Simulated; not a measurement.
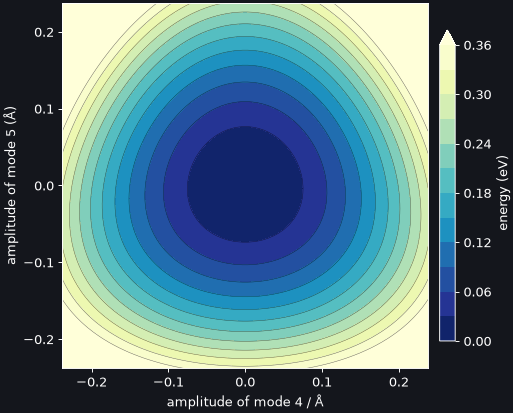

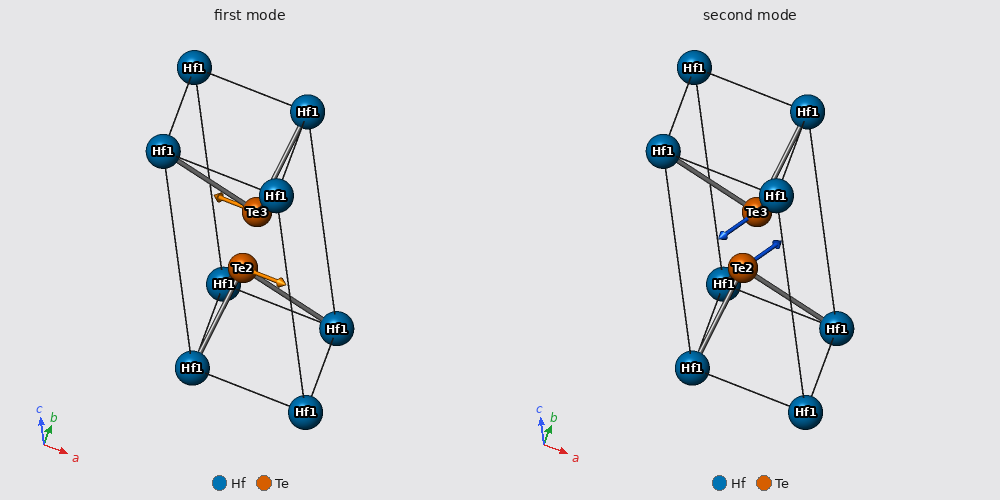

Energy landscape of HfTe2 (P-3m1, No. 164; 3 atoms in the cell). The energy is mapped over two normal modes frozen in (zone-centre modes of the 3-atom cell of this scan). First axis: amplitude of mode 4 (106 cm⁻¹), largest displacement. Second axis: amplitude of mode 5 (106 cm⁻¹), largest displacement. Nothing is relaxed (the cell and all other modes fixed). The grid has 7 × 7 points; 28 points were computed and 21 follow by symmetry. Points are written as (first, second). All energies are given in eV per cell relative to the lowest grid point. Theory: DFT LDA, scalar-relativistic, plane waves, PAW. Settings: cutoff 420 eV, k-mesh 12×12×6 in the order of the run's cell vectors, gaussian smearing 0.15 eV, no spin polarisation.

Drawn: filled contours, one colour for all values above the top of the scale. Between grid points the surface is interpolated. The second picture is the structure at the lowest point

Q: Summarise what can be read from the map.

A: The lowest grid point is at (0.000 Å, 0.000 Å). No other kind of well shows on this grid. The highest grid point, (−0.238 Å, 0.238 Å), lies 0.680 eV above the lowest.

The input of one point:

```yaml
crystal:
  lattice:
    - [3.8382253913, 0.0, 0.0]
    - [-1.9191126957, 3.3240006943, 0.0]
    - [0.0, 0.0, 6.5055171232]
  atoms:
    - { symbol: Hf, position: [0.0, 0.0, 0.0] }
    - { symbol: Te, position: [0.3333333333, 0.6666666667, 0.2723943414] }
    - { symbol: Te, position: [0.6666666667, 0.3333333333, 0.7276056586] }
basis:
  ecutwfc: 420
kpoints:
  mp_grid: { grid: [12, 12, 6] }
hamiltonian:
  xc: lda
  pseudopotentials: { kind: paw, paw: { folder: soft_1 } }
scf:
  occupations: { method: gaussian, width: 0.15 }
output:
  forces: true
  stress: true
  eigenvalues: true
```

Time for the 28 points that were run: 32 min on 2 threads of Arm Neoverse N1, with other jobs on the host.
